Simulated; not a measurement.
Input

```
crystal:
  lattice:
    - [3.0273125769, -3.1983243109, 0.0]
    - [3.0273125769, 3.1983243109, 0.0]
    - [0.0, 0.0, 6.5642674766]
  atoms:
    - { symbol: H, position: [0.3261521819, 0.6738478181, 0.5414995083] }
    - { symbol: H, position: [0.3261521819, 0.6738478181, 0.9585004917] }
    - { symbol: H, position: [0.6738478181, 0.3261521819, 0.0414995083] }
    - { symbol: H, position: [0.6738478181, 0.3261521819, 0.4585004917] }
    - { symbol: C, position: [0.3465066148, 0.6534933852, 0.25] }
    - { symbol: C, position: [0.6534933852, 0.3465066148, 0.75] }
    - { symbol: O, position: [0.5433626821, 0.4566373179, 0.25] }
    - { symbol: O, position: [0.4566373179, 0.5433626821, 0.75] }
    - { symbol: O, position: [0.2331897309, 0.7668102691, 0.4159347158] }
    - { symbol: O, position: [0.2331897309, 0.7668102691, 0.0840652842] }
    - { symbol: O, position: [0.7668102691, 0.2331897309, 0.9159347158] }
    - { symbol: O, position: [0.7668102691, 0.2331897309, 0.5840652842] }
basis:
  ecutwfc: 500
kpoints:
  mp_grid: { grid: [6, 6, 4] }
hamiltonian:
  xc: r2scan
  dispersion: d3bj
scf:
  occupations: { method: gaussian, width: 0.02 }
output:
  forces: true
  stress: true
  eigenvalues: true
  write_density: true
  write_potential: true
  elf: true
  volumetric_format: npy
relax:
  adjacent_minimum: "off"
  f_tol: 0.02
  max_steps: 50
  cell: { stress_tol: 0.03 }
```

Command:

```sh
dft run input.yaml --threads 2 --pin off --max-ram 5120MiB --backend cpu --events-out ev --progress --plain --runs-dir out
```

Below, planes, directions and counts refer to the conventional cell (a = 5.73 Å, b = 6.24 Å, c = 6.56 Å, α = 90.00°, β = 90.00°, γ = 90.00°).

The fields are those of the relaxed geometry.

Space group Cmcm; a cell that goes back to a database of computed crystals (as listed there, or changed since), not necessarily the ambient phase.

These are results of DFT r2SCAN+D3(BJ), scalar-relativistic, plane waves, PAW, not measurements.

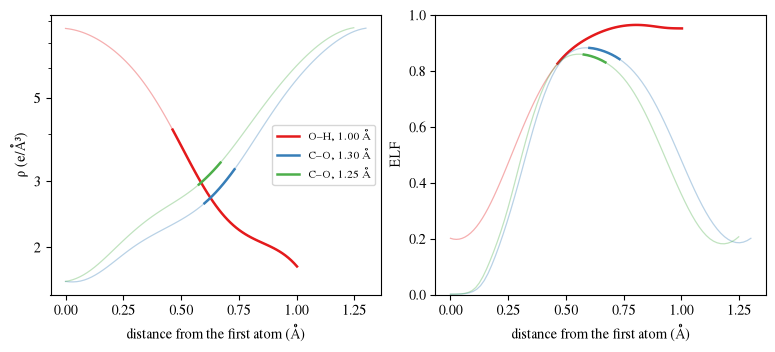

H2CO3. Valence charge density (pseudo) and ELF along straight lines between neighbouring atoms. Thin, pale parts lie inside the atomic spheres.

The density is the valence pseudo-density of a PAW calculation; it isn't the true density close to the nuclei.

What kind of bonding do the profiles show?

O–H (1.00 Å): ρ at the midpoint is about 3.7 e/Å³; the ELF climbs to about 0.95 towards the hydrogen, as it does in any bond to H (an ordinary covalent bond to hydrogen).
C–O (1.30 Å): the density is about 2.8 e/Å³ at the midpoint; the ELF peaks at about 0.90 between the atoms; a shared but strongly polarised pair.
C–O (1.25 Å): the density is about 3.1 e/Å³ at the midpoint; the ELF peaks at about 0.85 between the atoms (inside overlapping PAW spheres, so only a guide), as expected for a shared but strongly polarised pair.

Time and hardware: the r2SCAN+D3(BJ) cell relaxation behind this (12 atoms in its input) took 2.3 min of wall time on 2 threads of Arm Neoverse V1, with a peak memory of 0.75 GiB. The host was shared with other jobs. The program was a development build.
